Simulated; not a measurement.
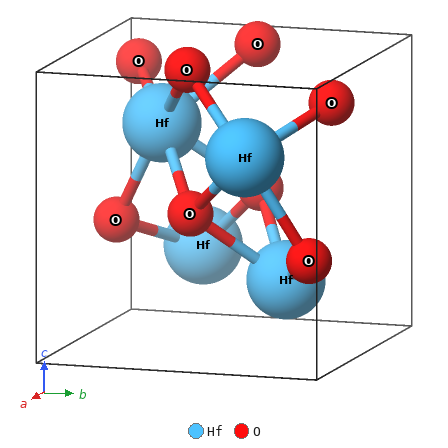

System: HfO₂, space group Pca2_1 (No. 29). The picture shows the cell.

The given structure:
```
CELL_PARAMETERS angstrom
5.22834 0.00000 0.00000
0.00000 5.01732 0.00000
0.00000 0.00000 5.04161
ATOMIC_POSITIONS crystal
Hf 0.03291 0.26755 0.24228
Hf 0.46709 0.26755 0.74228
Hf 0.53291 0.73245 0.24228
Hf 0.96709 0.73245 0.74228
O 0.36796 0.07167 0.37995
O 0.13204 0.07167 0.87995
O 0.73392 0.45971 0.49077
O 0.76608 0.45971 0.99077
O 0.26608 0.54029 0.99077
O 0.23392 0.54029 0.49077
O 0.86796 0.92833 0.37995
O 0.63204 0.92833 0.87995
```

Computed with an electronic-structure code: Born effective charges by linear response at the zone centre, in units of the proton charge, Cartesian axes of the given cell; DFT, PBEsol, plane waves, PAW. Level: PBEsol, no spin polarisation.

- periodic directions: 3
- potentials: PAW
- wave cutoff: 420 eV
- k mesh: 4×4×4

Describe the result: the mean Born effective charge of each atom. The cases: Hf 1; Hf 2; Hf 3; Hf 4; O 1; O 2; O 3; O 4; O 5; O 6; O 7; O 8.

Hf 1, Hf 2, Hf 3 and Hf 4 share the largest size, 5.23 e, and the charges add up to 0.00 e. Hf 1, Hf 2, Hf 3 and Hf 4 are equally anisotropic; for Hf 1: its diagonal components run from 5.01 to 5.50 e. The Born charge xx, in e, is 5.182 for Hf 1, 5.182 for Hf 2, 5.182 for Hf 3, 5.182 for Hf 4, −2.496 for O 1, −2.496 for O 2, −2.686 for O 3, −2.686 for O 4, −2.686 for O 5, −2.686 for O 6, −2.496 for O 7 and −2.496 for O 8. The Born charge zz, in e, is 5.009 for Hf 1, 5.009 for Hf 2, 5.009 for Hf 3, 5.009 for Hf 4, −2.493 for O 1, −2.493 for O 2, −2.516 for O 3, −2.516 for O 4, −2.516 for O 5, −2.516 for O 6, −2.493 for O 7 and −2.493 for O 8.

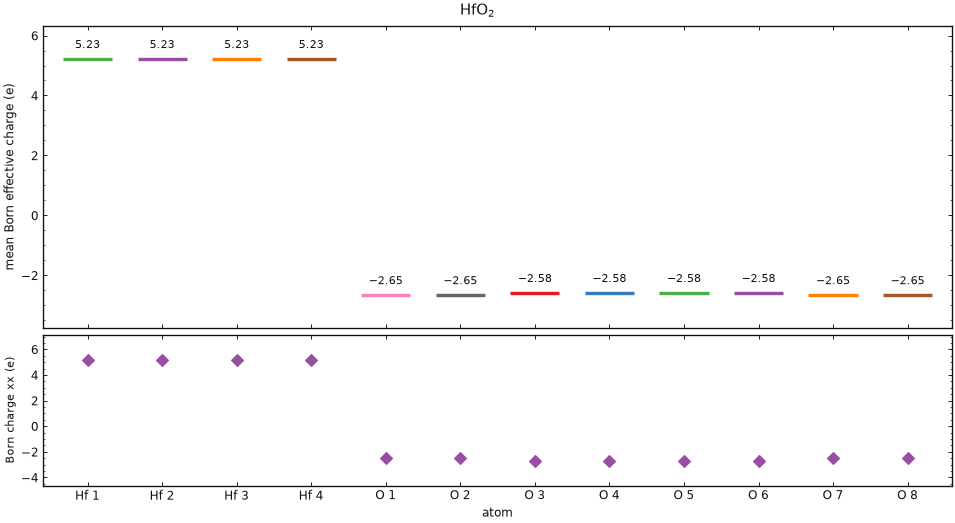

Caveats: empty bands loosely converged; reference bands not vouched for.

Run time: the PBEsol phonon run behind this took 99 s on one NVIDIA H100 GPU, with 2 threads of AMD EPYC 7R13 (Zen 3). The host was shared with other jobs. The program was a development build.
